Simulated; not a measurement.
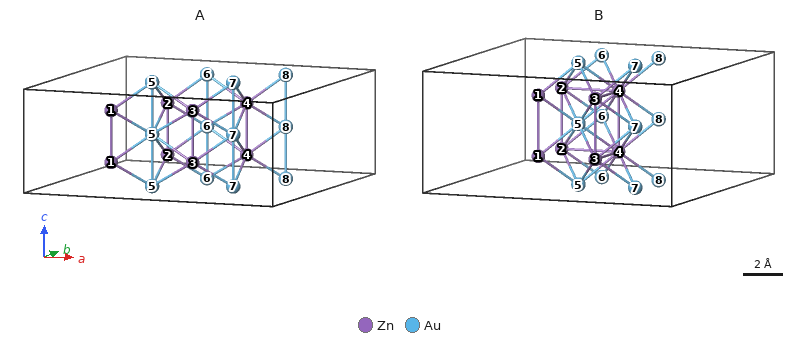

Two geometries of a wire of composition ZnAu, drawn at one scale. One is the start of a relaxation, the other its converged end. A ball-and-stick model of the 2 repeat of the cell, with the vacuum cut short, seen slightly off an axis.

Method: DFT PBE, scalar-relativistic, plane waves, PAW. Set-up: plane-wave cutoff 420 eV; k-point mesh 1 × 1 × 10; occupations gaussian; smearing width 0.05 eV; no spin polarisation; cell relaxed at fixed a, b, alpha, beta, gamma; force threshold 0.02 eV/Å; at most 45 steps.

Question: Which geometry has the lower energy?

Answer: Structure A is the relaxed one. Case: wire along [0 0 1], 8 atoms a period. The largest move relative to the structure's centre is that of Zn1, 1.59 Å. By element the largest moves are Zn 1.59 Å, Au 1.54 Å. Along the periodic axis the drawn cell goes c 6.373 → 5.434 Å (−14.7 %). Some distances before and after: Zn4–Au5 2.760 → 5.485 Å, Zn2–Zn4 3.187 → 4.108 Å, Zn1–Zn1 3.187 → 2.717 Å, Au5–Au5 3.187 → 2.717 Å. Near contacts open: Zn4–Au5 (2.76 → 5.49 Å). Among the angles between lasting bonds that change: Zn2–Au5–Zn3 180.0° → 108.2°, Au6–Zn4–Au7 180.0° → 112.5°, Au5–Zn2–Au6 70.5° → 105.0°. After 16 accepted moves (17 points after the start) the energy has fallen by 1.854 eV per cell of the calculation. Largest force component: 0.71 eV/Å at the start, 0.008 eV/Å at the end. The SCF was repeated once at an unchanged geometry on a basis and grid sized afresh for the cell, which shifted the energy by 7.9 meV per cell of the calculation at most. Cost: 3.1 min on 4 threads of Arm Neoverse V2, with other jobs on the host, peak memory 1.3 GiB.

Limits of the set-up: the k-point mesh may be coarse for a cell with partly filled bands.
